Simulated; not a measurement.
# NbRu (P4/mmm): further runs, part 2 of 2

Earlier steps stand in the parts before.

## 4. Elastic constants, PBEsol

Input file input.yaml:

```yaml
crystal:
  lattice:
    - [3.0, 0.0, 0.0]
    - [0.0, 3.0, 0.0]
    - [0.0, 0.0, 3.38]
  atoms:
    - { symbol: Ru, position: [0.5, 0.5, 0.5] }
    - { symbol: Nb, position: [0.0, 0.0, 0.0] }
hamiltonian:
  xc: pbesol
  pseudopotentials: { kind: paw }
kpoints:
  mp_grid: { grid: [7, 7, 6] }
scf:
  occupations: { method: fermi_dirac, width: 0.05 }
output:
  forces: true
  stress: true
elastic:
  mode: relaxed_ion
  stencil: two_point
```

Potentials or basis: built-in PAW.

On the command line:

```sh
dft run input.yaml --threads 2 --pin off --max-ram 5632MiB --backend cpu --events-out ev --progress --plain --runs-dir out
```

The program printed:

```text
Warning: RAYON_NUM_THREADS=2 ignored (pool sized by the plan → 2); use --threads N
Engine: dft, x86_64-unknown-linux-gnu
Pseudopotentials: kind: paw
Pseudopotential: Ru, paw, valence charge 16, recommended cutoff 420 eV (normal), Ru.paw
Pseudopotential: Nb, paw, valence charge 13, recommended cutoff 420 eV (normal), Nb.paw
Functional definition: PBEsol
  exchange = pbesol_x
  correlation = pbesol_c
Crystal: 2 atoms, lattice volume = 30.420 Å³
Basis set: ecut = 420 eV, 595 PW (Γ), exchange–correlation on 48×48×48 points (8 copies of the dense FFT grid, shifted against one another)
Bands: 19, of which v1, the nominal top of the filled ones, is band 15 counted from 1 (14 counted from 0)
Symmetry: 16 space group operations
[... 155 lines left out ...]
  moduli (Voigt/Reuss/Hill, GPa): K = 275.15/274.82/274.99   G = 63.88/54.08/58.98   E = 165.13   ν = 0.400
  mechanically stable: yes (min eigenvalue of sym C = 26.75 GPa)
  strain η (Voigt 11):  stress-route row diagonal C_11 = 373.04 GPa, energy-path curvature d²(F+E_count+ΔE)/dδ²/Ω₀ = 373.00 GPa
         δ    σ_11 (GPa)             F (eV)   n_scf  n_hpsi   n_pw
    -2.000e-3      -7.3577      -10312.3100970       8   21350    610   relax 0 steps, max|allowed force component| 6.31e-30 eV/Å
     2.000e-3      -5.8655      -10312.3151178       6   17327    614   relax 0 steps, max|allowed force component| 6.31e-30 eV/Å
  strain η (Voigt 33):  stress-route row diagonal C_33 = 372.06 GPa, energy-path curvature d²(F+E_count+ΔE)/dδ²/Ω₀ = 371.92 GPa
         δ    σ_33 (GPa)             F (eV)   n_scf  n_hpsi   n_pw
    -2.000e-3      -1.3766      -10312.3123703       8   13245    610   relax 0 steps, max|allowed force component| 6.31e-30 eV/Å
     2.000e-3       0.1116      -10312.3128460       6   10729    610   relax 0 steps, max|allowed force component| 2.54e-29 eV/Å
  strain η (Voigt 23):  stress-route row diagonal C_44 = 73.14 GPa, energy-path curvature d²(F+E_count+ΔE)/dδ²/Ω₀ = 74.97 GPa
         δ    σ_23 (GPa)             F (eV)   n_scf  n_hpsi   n_pw
    -2.000e-3      -0.1463      -10312.3127204       7   26452    611   relax 0 steps, max|allowed force component| 1.38e-29 eV/Å
     2.000e-3       0.1463      -10312.3127204       5   22294    611   relax 0 steps, max|allowed force component| 1.20e-28 eV/Å
  strain η (Voigt 12):  stress-route row diagonal C_66 = 26.75 GPa, energy-path curvature d²(F+E_count+ΔE)/dδ²/Ω₀ = 30.08 GPa
         δ    σ_12 (GPa)             F (eV)   n_scf  n_hpsi   n_pw
    -2.000e-3      -0.0535      -10312.3127375       7   18792    614   relax 0 steps, max|allowed force component| 6.31e-30 eV/Å
     2.000e-3       0.0535      -10312.3127375       5   15406    614   relax 0 steps, max|allowed force component| 6.71e-30 eV/Å
```

elastic.tsv:

```text
# convention: tension-positive GPa; Voigt order 11 22 33 23 13 12; engineering shear strains; stresses and constants hold the Pulay correction, whose part of sigma0, of c and of each member's stress the lines and columns named pulay_correction_..._gpa give (of c_energy it is that of c and, on the columns of strains 1 to 3, that of sigma0; of a layer's constants it is that of c in the plane, times a tenth of its plane spacing in ang); where a line pulay_correction_withheld stands none holds it
[... 15 lines left out ...]
6	-1.3254372940e-31	5.5188256010e-30	0.0000000000e0	0.0000000000e0	0.0000000000e0	2.6753224841e1	-1.3254372940e-31	5.5188256010e-30	0.0000000000e0	0.0000000000e0	0.0000000000e0	2.6753224841e1	1.0524279835e-33	3.9276559284e-33	7.7037197775e-34	0.0000000000e0	0.0000000000e0	-5.4133101762e-2
```

Run time: 19 s. Hardware: 2 threads of Intel Xeon at 2.50GHz (Skylake/Cascade Lake), shared host; peak memory 0.38 GiB.

What came out:

- Free energy: -10312.3127 eV
- Pressure: 4.6 GPa
- Band gap on the k mesh: none (metal or under the smearing width)
- Voigt bulk modulus: 275 GPa

Stress tensor (GPa, compression positive):
```
6.62 0.00 0.00
0.00 6.62 0.00
0.00 0.00 0.62
```

Elastic tensor in Voigt notation (GPa, in the Cartesian axes of the cell as first typed):
```
373 210 238   0   0   0
210 373 238   0   0   0
232 232 372   0   0   0
  0   0   0  73   0   0
  0   0   0   0  73   0
  0   0   0   0   0  27
```

Caveat: the cell is more than 3 GPa from zero pressure, which shifts response properties; elastic constants of metals need much finer meshes, so these are rough; the PAW data sets come from PBE, with cores solved anew for the run's functional, which leaves a small shift of forces and pressure.

## 5. Band structure, LDA, spin-orbit coupling, no magnetisation

Input file input.yaml:

```yaml
crystal:
  lattice:
    - [3.0, 0.0, 0.0]
    - [0.0, 3.0, 0.0]
    - [0.0, 0.0, 3.38]
  atoms:
    - { symbol: Ru, position: [0.5, 0.5, 0.5] }
    - { symbol: Nb, position: [0.0, 0.0, 0.0] }
hamiltonian:
  xc: lda
  pseudopotentials: { kind: paw_fr }
magnetization:
  noncollinear: true
  spin_orbit: true
kpoints:
  mp_grid: { grid: [7, 7, 6] }
  band_path:
    path:
      - [[0.0, 0.0, 0.0], [0.0, 0.5, 0.0], [0.5, 0.5, 0.0], [0.0, 0.0, 0.0], [0.0, 0.0, 0.5], [0.0, 0.5, 0.5], [0.5, 0.5, 0.5], [0.0, 0.0, 0.5]]
      - [[0.0, 0.5, 0.0], [0.0, 0.5, 0.5]]
      - [[0.5, 0.5, 0.0], [0.5, 0.5, 0.5]]
    npoints: 14
scf:
  occupations: { method: fermi_dirac, width: 0.05 }
  n_extra_bands: 6
output:
  forces: true
  stress: true
  eigenvalues: true
  fatbands: false
```

On the command line:

```sh
dft run input.yaml --threads 2 --pin off --max-ram 5632MiB --backend cpu --events-out ev --progress --plain --runs-dir out
```

It took 20 s on 2 threads of Intel Xeon at 2.50GHz (Skylake/Cascade Lake), shared host; peak memory 0.47 GiB.

It converged, with:

- Free energy: -10203.7250 eV
- Pressure: -0.3 GPa
- Band gap on the k mesh: none (metal or under the smearing width)

Stress tensor (GPa, compression positive):
```
 1.54  0.00  0.00
 0.00  1.54  0.00
 0.00  0.00 -4.09
```

Levels at the corners of the path, in eV from the Fermi level:
| point | band 26 | band 27 | band 28 | band 29 | band 30 | band 31 | band 32 | band 33 | band 34 | band 35 |
| --- | --- | --- | --- | --- | --- | --- | --- | --- | --- | --- |
| Γ | -2.33 | -1.34 | -1.34 | 0.25 | 0.25 | 1.71 | 1.71 | 3.80 | 3.80 | 3.97 |
| X | -2.15 | -1.82 | -1.82 | -1.11 | -1.11 | -0.95 | -0.95 | 0.22 | 0.22 | 1.95 |
| M | 0.53 | 1.28 | 1.28 | 2.14 | 2.14 | 2.17 | 2.17 | 2.87 | 2.87 | 4.33 |
| Γ | -2.33 | -1.34 | -1.34 | 0.25 | 0.25 | 1.71 | 1.71 | 3.80 | 3.80 | 3.97 |
| Z | -1.75 | -1.57 | -1.57 | -0.61 | -0.61 | 0.18 | 0.18 | 0.53 | 0.53 | 0.67 |
| R | -0.92 | 0.68 | 0.68 | 0.83 | 0.83 | 1.19 | 1.19 | 1.34 | 1.34 | 3.66 |
| A | -2.61 | -2.49 | -2.49 | -0.29 | -0.29 | 0.58 | 0.58 | 3.18 | 3.18 | 4.45 |
| Z | -1.75 | -1.57 | -1.57 | -0.61 | -0.61 | 0.18 | 0.18 | 0.53 | 0.53 | 0.67 |
| X | -2.15 | -1.82 | -1.82 | -1.11 | -1.11 | -0.95 | -0.95 | 0.22 | 0.22 | 1.95 |
| R | -0.92 | 0.68 | 0.68 | 0.83 | 0.83 | 1.19 | 1.19 | 1.34 | 1.34 | 3.66 |
| M | 0.53 | 1.28 | 1.28 | 2.14 | 2.14 | 2.17 | 2.17 | 2.87 | 2.87 | 4.33 |
| A | -2.61 | -2.49 | -2.49 | -0.29 | -0.29 | 0.58 | 0.58 | 3.18 | 3.18 | 4.45 |

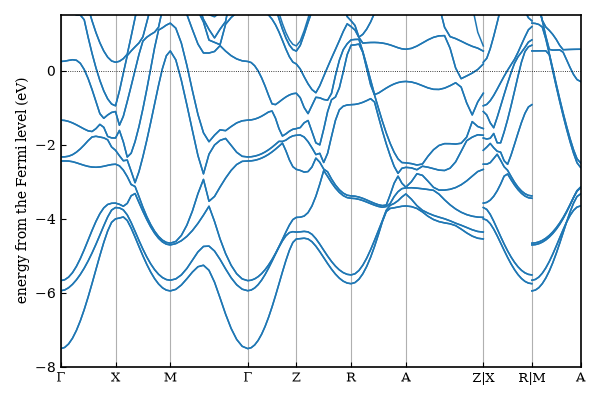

Bands along the path. Deeper bands lie below the picture.

Caveat: the PAW data sets come from PBE, with cores solved anew for the run's functional, which leaves a small shift of forces and pressure.

## 6. Band structure, PBEsol

input.yaml: that of step 5 with these lines changed.

```diff
@@ -9,9 +9,6 @@
 hamiltonian:
-  xc: lda
-  pseudopotentials: { kind: paw_fr }
-magnetization:
-  noncollinear: true
-  spin_orbit: true
+  xc: pbesol
+  pseudopotentials: { kind: paw }
 kpoints:
-  mp_grid: { grid: [7, 7, 6] }
+  mp_grid: { grid: [9, 9, 8] }
   band_path:
```

Potentials or basis: built-in PAW.

On the command line:

```sh
dft run input.yaml --threads 2 --pin off --max-ram 5632MiB --backend cpu --events-out ev --progress --plain --runs-dir out
```

It took 4.8 s on 2 threads of Intel Xeon at 2.50GHz (Skylake/Cascade Lake), shared host; peak memory 0.36 GiB.

It converged, with:

| Quantity | Value |
| --- | --- |
| Free energy | -10312.2945 eV |
| Pressure | 4.6 GPa |
| Band gap on the k mesh | none (metal or under the smearing width) |

Stress tensor (GPa, compression positive):
```
5.33 0.00 0.00
0.00 5.33 0.00
0.00 0.00 3.23
```

Levels at the corners of the path, in eV from the Fermi level:
```tsv
point	band 11	band 12	band 13	band 14	band 15	band 16	band 17	band 18	band 19	band 20
Γ	-5.68	-2.37	-2.37	-1.34	0.25	1.72	3.85	4.06	4.06	6.93
X	-3.58	-2.52	-2.15	-1.84	-1.12	-0.93	0.25	1.98	2.16	5.63
M	-4.68	-4.68	0.54	1.30	2.13	2.13	2.89	4.41	4.41	4.42
Γ	-5.68	-2.37	-2.37	-1.34	0.25	1.72	3.85	4.06	4.06	6.93
Z	-3.97	-2.66	-1.65	-1.65	-0.64	0.17	0.63	0.63	2.59	3.01
R	-3.41	-3.41	-0.91	0.76	0.78	1.14	1.31	3.71	4.00	4.39
A	-3.16	-3.16	-2.55	-2.55	-0.29	0.57	3.22	4.49	7.97	10.37
Z	-3.97	-2.66	-1.65	-1.65	-0.64	0.17	0.63	0.63	2.59	3.01
X	-3.58	-2.52	-2.15	-1.84	-1.12	-0.93	0.25	1.98	2.16	5.63
R	-3.41	-3.41	-0.91	0.76	0.78	1.14	1.31	3.71	4.00	4.39
M	-4.68	-4.68	0.54	1.30	2.13	2.13	2.89	4.41	4.41	4.42
A	-3.16	-3.16	-2.55	-2.55	-0.29	0.57	3.22	4.49	7.97	10.37
```

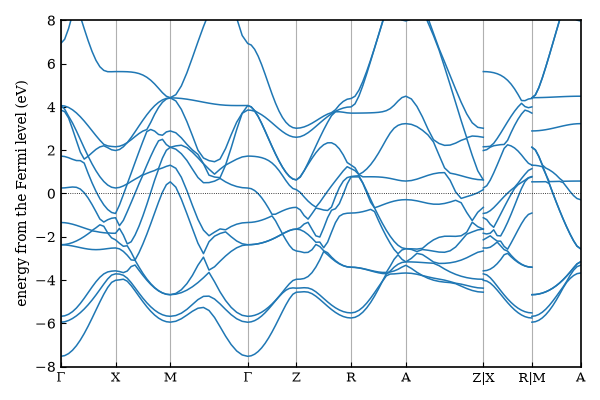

Bands along the path. Deeper bands lie below the picture.

Caveat: the PAW data sets come from PBE, with cores solved anew for the run's functional, which leaves a small shift of forces and pressure.

## 7. Overview

```tsv
task	level	spin	k mesh	points for each segment of the path	atoms under strain	gap on the mesh (eV)	pressure (GPa)
band structure	RPBE	off	9 × 9 × 8	14	-	none	16.6
band structure	revPBE	off	9 × 9 × 8	14	-	none	15.6
elastic constants	PBEsol	off	7 × 7 × 6	-	relaxed	none	4.6
band structure	LDA	SOC, no magnetisation	7 × 7 × 6	14	-	none	-0.3
band structure	PBEsol	off	9 × 9 × 8	14	-	none	4.6
```

Alike in all rows: potentials or basis built-in PAW; cell as given; cutoff (eV) 420; smearing fermi-dirac 0.05 eV.

Every run on the cell as given and a fine mesh finds a metal. The pressure there spans -0.3 GPa (LDA) to 16.6 GPa (RPBE); a positive pressure means that this level wants a larger cell, a negative one a smaller.

Caveats: the PAW data sets come from PBE, with cores solved anew for the run's functional, which leaves a small shift of forces and pressure; so large a pressure means that the cell lies far from this level's equilibrium, or that cutoff or potentials fall short (some runs); the cell is more than 3 GPa from zero pressure, which shifts response properties (some runs); elastic constants of metals need much finer meshes, so these are rough (some runs).

Total energies depend on the potentials used, so only differences within one code and one set of settings carry meaning.
